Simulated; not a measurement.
# MgS: 8 runs along one coordinate

System: MgS (Imm2, 2 atoms in the cell).
Method: DFT r2SCAN, scalar-relativistic, plane waves, PAW, no spin polarisation.

The 8 runs differ only in the geometry, by a shift of atoms along one path in a fixed cell. The shift s is measured from run 5: Mg1 moves along the Cartesian direction (0.71, 0.71, 0.00). The structure derives from an entry of the Crystallography Open Database.

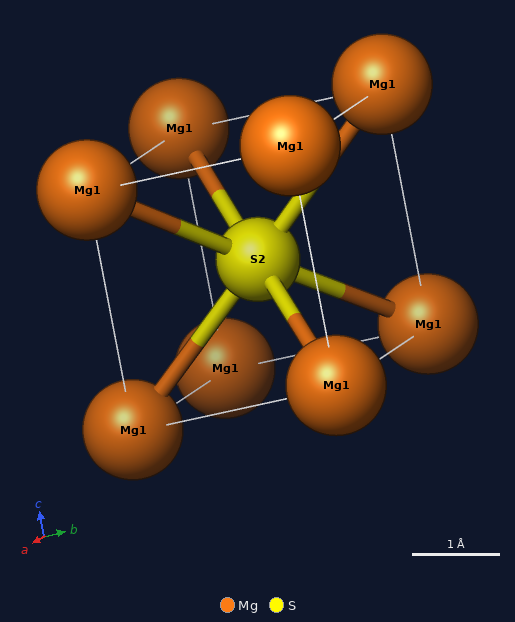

Figure 1. The structure of run 5 (ball-and-stick view of the cell of the calculation, seen slightly off an axis; atoms are numbered from 1 in the order of the input).

**Input of run 5**
```yaml
crystal:
  lattice:
    - [0.0, 2.60165, 2.60165]
    - [2.60165, 0.0, 2.60165]
    - [2.60165, 2.60165, 0.0]
  atoms:
    - { symbol: Mg, position: [0.0, 0.0, 0.0101921874] }
    - { symbol: S, position: [0.5, 0.5, 0.5] }
basis:
  ecutwfc: 500
kpoints:
  mp_grid: { grid: [8, 8, 8] }
hamiltonian:
  xc: r2scan
scf:
  occupations: { method: gaussian, width: 0.05 }
output:
  forces: true
  stress: true
  eigenvalues: true
```

Lattice vectors (Å) and fractional positions of run 5:
```
   0.000000    2.601650    2.601650
   2.601650    0.000000    2.601650
   2.601650    2.601650    0.000000
Mg -0.000000  0.000000  0.010192
S   0.500000  0.500000  0.500000
```

Run 6 differs from it as follows:
```diff
-    - { symbol: Mg, position: [0.0, 0.0, 0.0101921874] }
+    - { symbol: Mg, position: [0.0, 0.0, 0.016986979] }
```

**Results, with one run withheld**

```tsv
run	shift s of Mg1 (Å)	free energy per atom, from the lowest run given (meV)	pressure (GPa)	gap on the mesh (eV)	force along the path (eV/Å)
1	−0.1375	7.06	0.33	3.46	0.289
2	−0.0875	1.67	0.08	3.46	0.143
3	−0.0250	0.00	0.00	3.46	−0.036
4	−0.0125	0.33	0.01	3.46	−0.071
5	0.0000	0.89	0.04	3.46	−0.107
6	0.0250	?	?	?	?
7	0.0375	3.91	0.18	3.46	−0.215
8	0.0500	5.37	0.25	3.46	−0.252
```

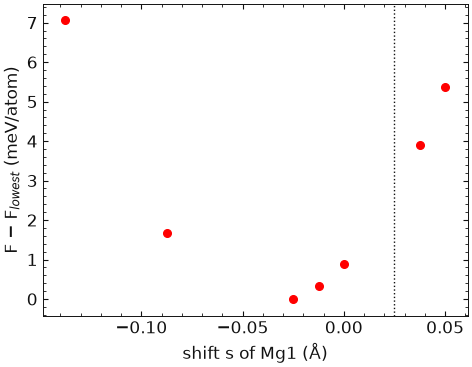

Figure 2. Free energy per atom of the runs given; the dotted line marks run 6.

What should run 6 give?

A cubic polynomial in the coordinate, fitted to the 7 runs given, misses them by at most 0.01 meV per atom. With x = s + 0.0250, it reads F = −0.0054729 + 17.993 x + 716.39 x² − 15.625 x³ (meV per atom). At run 6 it gives 2.68 meV per atom, and the run itself gives 2.68. The slope of the fit gives a force −dF/ds of −0.179 eV/Å along the path (summed over the atoms that move), and the printed forces give −0.179 eV/Å. The fit has its minimum at s = −0.0376 Å.

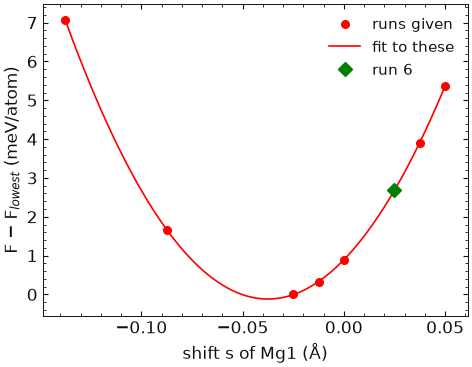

Figure 3. The fit and the withheld run.

**Output, shortened to warnings, some set-up lines, iterations and results (run 6)**
```
Basis set: ecut = 500 eV, 893 PW (Γ), exchange–correlation on 108×108×108 points (64 copies of the dense FFT grid, shifted against one another)
Symmetry: 4 space group operations
k-points: 95 of 512 (time reversal used)
Initial density: superposition of atomic densities (neutral atoms: chi_scale 0, normalization atom), corrected by the library's trained network
[...]
SCF iter   1: F=—  HF=-2835.523799 eV  |F-HF|=—  |Δ(HF+E_count)|=         —  Δρ=7.00e-3  dr2=6.59e-3  dr2_τ=7.42e-3  ethr=1.77e-3  ⟨swp⟩=5.2  Hψ=6912  notcnv=0
SCF iter   2: F=—  HF=-2835.570209 eV  |F-HF|=—  |Δ(HF+E_count)|=   4.64e-2  Δρ=2.91e-3  dr2=2.13e-3  dr2_τ=5.30e-5  ethr=4.12e-5  ⟨swp⟩=2.0  Hψ=3040  notcnv=0
SCF iter   3: F=—  HF=-2835.570514 eV  |F-HF|=—  |Δ(HF+E_count)|=   3.05e-4  Δρ=8.55e-4  dr2=2.15e-4  dr2_τ=2.09e-5  ethr=1.33e-5  ⟨swp⟩=2.0  Hψ=1517  notcnv=0
SCF iter   4: F=—  HF=-2835.570465 eV  |F-HF|=—  |Δ(HF+E_count)|=   4.95e-5  Δρ=1.53e-4  dr2=4.81e-6  dr2_τ=4.63e-7  ethr=1.34e-6  ⟨swp⟩=2.0  Hψ=1474  notcnv=0
SCF iter   5: F=—  HF=-2835.570466 eV  |F-HF|=—  |Δ(HF+E_count)|=   1.73e-6  Δρ=1.28e-5  dr2=2.28e-8  dr2_τ=3.74e-9  ethr=3.01e-8  ⟨swp⟩=2.6  Hψ=1878  notcnv=0
SCF iter   6: F=-2835.570466 eV  HF=-2835.570466 eV  |F-HF|=7.14e-9  |Δ(HF+E_count)|=   2.32e-8  Δρ=5.00e-6  dr2=8.20e-9  dr2_τ=3.69e-10  ethr=1.42e-10  ⟨swp⟩=2.2  Hψ=3830  …
SCF 1 converged in 6 iterations: F = -2835.570466 eV  dr2 = 8.20e-9
SCF converged after 6 iterations
Free energy (F): -2835.570466 eV
Harris-Foulkes:  -2835.570466 eV  (|F-HF|=7.14e-9)
Internal energy: -2835.570466 eV  (E = F + TS)
E sigma→0 (E₀):  -2835.570466 eV
Fermi energy:    7.889802 eV
--- Per-component energies (eV) ---
  E_band       = -349.368946
  E_kinetic    = 184.922737
  E_local      = -1667.599523  (includes V_loc(G=0)·N_el)
  E_nonlocal   = 123.587000
  E_hartree    = 594.163376
  E_xc         = -120.733604
  E_vxc        = -136.267393  (∫ρ·V_xc dr)
  E_paw        = -906.235063  (= ΣΔE_a)
  E_vpaw       = -49.323043  (= ΣTr[D̂ρ^β])
  E_aug_tail   = -0.000001  (compensation charges beyond the density's cutoff)
  E_vtau       = 6.986355  (kinetic-family band-sum trace: ∫τ·v_τ [+ j·A + Jᵃ·Aᵃ] dr)
  E_ewald      = -1043.539414
  E_core_change = -0.135975  (= ΣΔE_core)
  E_smearing   = -0.000000  (= −TS)
  E_closure    = 0.000000  (closes the sum)
  Σ components = -2835.570466   (vs F -2835.570466, Δ=0.00e0)
--- Forces (eV/Å), atoms counted from 1 ---
  atom   1  Mg    -0.12663242    -0.12663242     0.00000000
  atom   2  S      0.12659432     0.12659432     0.00000000
  max |Σ_I F_I| component: 3.81e-5 eV/Å
--- Stress (GPa, compression-positive) ---
        0.206786      -0.026275      -0.000000
       -0.026275       0.206786       0.000000
       -0.000000       0.000000      -0.041481
  P = ⅓ Tr σ = 0.1240 GPa (1.240 kbar)
```

Time and hardware: 8 timed runs behind this (r2SCAN single point; inputs of 2 atoms) took 4.5 to 4.8 s of wall time each (median 4.5 s), on one thread (processor not recorded). The program was a development build.
